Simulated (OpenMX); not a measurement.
## Energy of BaCd₂P₂ along an even scaling of the cell

System: BaCd₂P₂ (5 atoms in the cell).
Method: Kohn-Sham DFT of a periodic cell, PBE, OpenMX 2013 PBE set, no spin polarisation (OpenMX 3.8.5).

The 7 runs differ only in the geometry, by an even scaling of the cell at fixed fractional positions. The structure derives from a Materials Project entry.

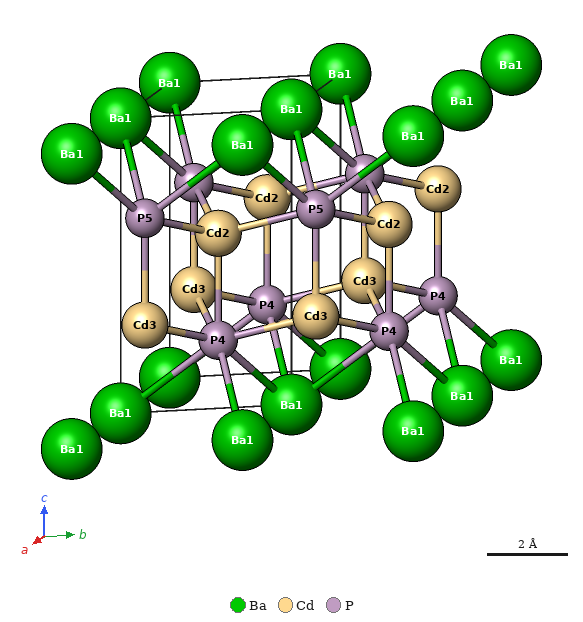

Figure 1. The structure of run 4 (ball-and-stick view of the cell of the calculation, repeated 2 × 2 × 1, seen slightly off an axis; atoms are numbered from 1 in the order of the input).

**Input of run 4**
```
System.CurrrentDirectory             ./
System.Name                          BaCd2P2
DATA.PATH                            ./DFT_DATA13
level.of.stdout                      1
level.of.fileout                     0
Species.Number                       3
<Definition.of.Atomic.Species
  Ba  Ba10.0-s3p2d2          Ba_PBE13
  Cd  Cd7.0-s3p2d2           Cd_PBE13
  P   P7.0-s2p2d1f1          P_PBE13
Definition.of.Atomic.Species>

Atoms.Number                         5
Atoms.SpeciesAndCoordinates.Unit     FRAC
<Atoms.SpeciesAndCoordinates
    1  Ba    0.0000000000    0.0000000000    0.0000000000   5.000  5.000
    2  Cd    0.3333333333    0.6666666667    0.6303119600   6.000  6.000
    3  Cd    0.6666666667    0.3333333333    0.3696880400   6.000  6.000
    4  P     0.3333333333    0.6666666667    0.2684285500   2.500  2.500
    5  P     0.6666666667    0.3333333333    0.7315714500   2.500  2.500
Atoms.SpeciesAndCoordinates>

Atoms.UnitVectors.Unit               Ang
<Atoms.UnitVectors
     4.4372007001    0.0000000000    0.0000000000
    -2.2186003501    3.8427285280    0.0000000000
     0.0000000000    0.0000000000    7.6148527900
Atoms.UnitVectors>

scf.XcType                           GGA-PBE
scf.SpinPolarization                 off
scf.ElectronicTemperature            580.226
scf.energycutoff                     500.0
scf.maxIter                          100
scf.EigenvalueSolver                 band
scf.Kgrid                            7 7 5
scf.Mixing.Type                      rmm-diisk
scf.Init.Mixing.Weight               0.05
scf.Min.Mixing.Weight                0.001
scf.Max.Mixing.Weight                0.3
scf.Mixing.History                   25
scf.Mixing.StartPulay                8
scf.criterion                        1.0e-8
scf.stress.tensor                    on
MD.Type                              nomd
```

Command:
```bash
openmx BaCd2P2.dat -nt 1 > BaCd2P2.std
```

Lattice vectors (Å) and fractional positions of run 4:
```
   4.437201    0.000000    0.000000
  -2.218600    3.842729    0.000000
   0.000000    0.000000    7.614853
Ba  0.000000  0.000000  0.000000
Cd  0.333333  0.666667  0.630312
Cd  0.666667  0.333333  0.369688
P   0.333333  0.666667  0.268429
P   0.666667  0.333333  0.731571
```

Run 3 has the same physical settings and fractional positions; its lattice vectors (Å) are:
```
   4.407420    0.000000    0.000000
  -2.203710    3.816938    0.000000
   0.000000    0.000000    7.563745
```

**Results, with one run withheld**

```tsv
run	volume per atom (Å³)	free energy per atom, from the lowest run given (meV)	gap on the mesh (eV)
1	24.410	23.73	0.84
2	24.929	11.40	0.80
3	25.449	?	?
4	25.968	0.03	0.73
5	26.487	0.00	0.69
6	27.007	3.25	0.64
7	27.526	9.45	0.57
```

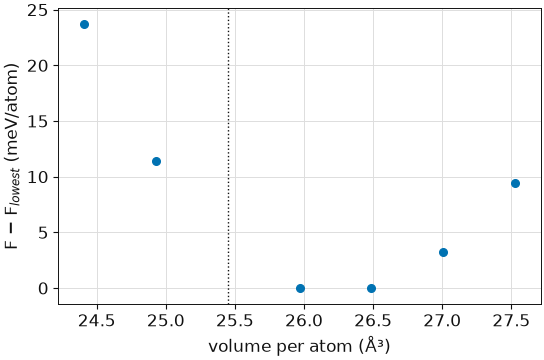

Figure 2. Free energy per atom of the runs given; the dotted line marks run 3.

What should run 3 give?

A cubic polynomial in V^(−2/3) (the Birch–Murnaghan form), fitted to the 6 runs given, misses them by at most 0.02 meV per atom. With x = V^(−2/3) − 0.11390 Å⁻², it reads F = −0.13329 + 949.11 x + 7.7532e+05 x² + 2.2104e+06 x³ (meV per atom). At run 3 it gives 3.66 meV per atom, and the run itself gives 3.67. The fit has its minimum at 26.226 Å³ per atom, where V d²F/dV² gives 53.7 GPa. Cell shape and fractional positions are held, so this is the stiffness under even scaling; the relaxed bulk modulus wasn't computed. The gap on the mesh goes, without turning, from 0.84 eV in run 1 to 0.57 eV in run 7; run 3 has 0.76 eV. These are gaps of this functional on this mesh, which can miss the band edges; they aren't the measured gap.

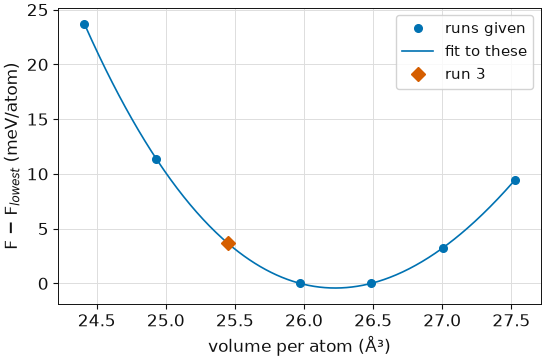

Figure 3. The fit and the withheld run.

**Some lines of the output (run 3)**
```
[...]
  Cell_Volume =    858.683014746887 (Bohr^3)
        Total energy (Hartree) at MD = 1
   kloop=0
   kloop=1
   kloop=122
```

Notes: With a small basis of atomic orbitals these values can differ much from converged plane-wave results.

Cost: 7 timed runs behind this (PBE single point; inputs of 5 atoms) took 3.6 to 4.3 min of wall time each (median 4 min), on one thread of Arm Neoverse V2. The hosts were shared, so the times are rough.
